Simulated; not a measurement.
## Run report: AlAs, single-point calculation

AlAs (2 atoms in the cell), set up with DFT, r2SCAN, plane waves, PAW.

The structure derives from an entry of the Crystallography Open Database. The geometry comes from this level: r2SCAN.

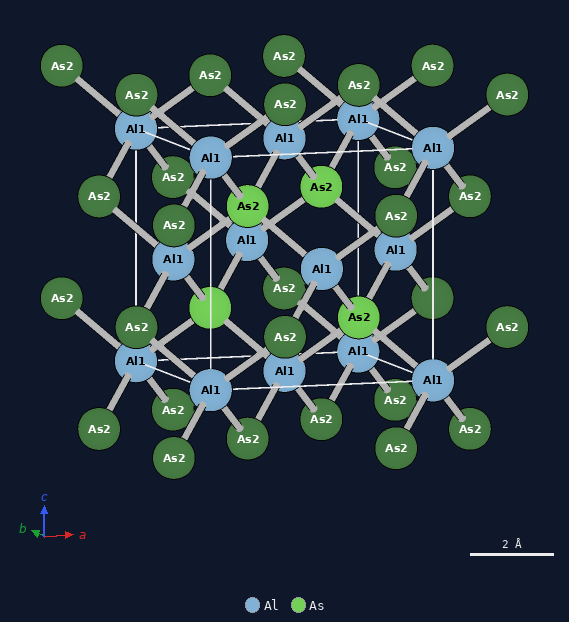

Figure 1. The structure as given in the input (ball-and-stick view of the cell 4 times as large as that of the calculation, set on its symmetry axes, seen slightly off an axis; neighbours outside the cell are drawn fainter; atoms are numbered from 1 in the order of the input).

**Input file**
```yaml
crystal:
  lattice:
    - [0.0, 2.838925176, 2.838925176]
    - [2.838925176, 0.0, 2.838925176]
    - [2.838925176, 2.838925176, 0.0]
  atoms:
    - { symbol: Al, position: [0.0, 0.0, 0.0] }
    - { symbol: As, position: [0.25, 0.25, 0.25] }
kpoints:
  mp_grid: { grid: [6, 6, 6] }
hamiltonian:
  xc: r2scan
scf:
  occupations: { method: fixed }
  n_extra_bands: 4
  mixing: { beta: 5.0 }
  max_iter: 93
output:
  forces: true
  stress: true
  eigenvalues: true
```

Run as:
```bash
dft run input.yaml --threads 4 --pin off --max-ram 3686MiB --backend cpu --events-out ev --progress --plain --runs-dir out
```

**The program's output**
```
Error: invalid value for `scf.mixing.beta`: must be finite and in (0, 1]; got 5
```

**Outcome**

- outcome: refused by the program
- space group (tolerance 0.01 Å): F-43m (216)
- hardware: 4 CPU threads, shared host

**What went wrong**

Some settings of this run were drawn to be unusual or wrong. The program refused the input: “invalid value for `scf.mixing.beta`: must be finite and in (0, 1]; got 5”

The run behind this (2 atoms in its input) lasted 0.08 s of wall time on 4 threads (processor not recorded). The program was a development build.
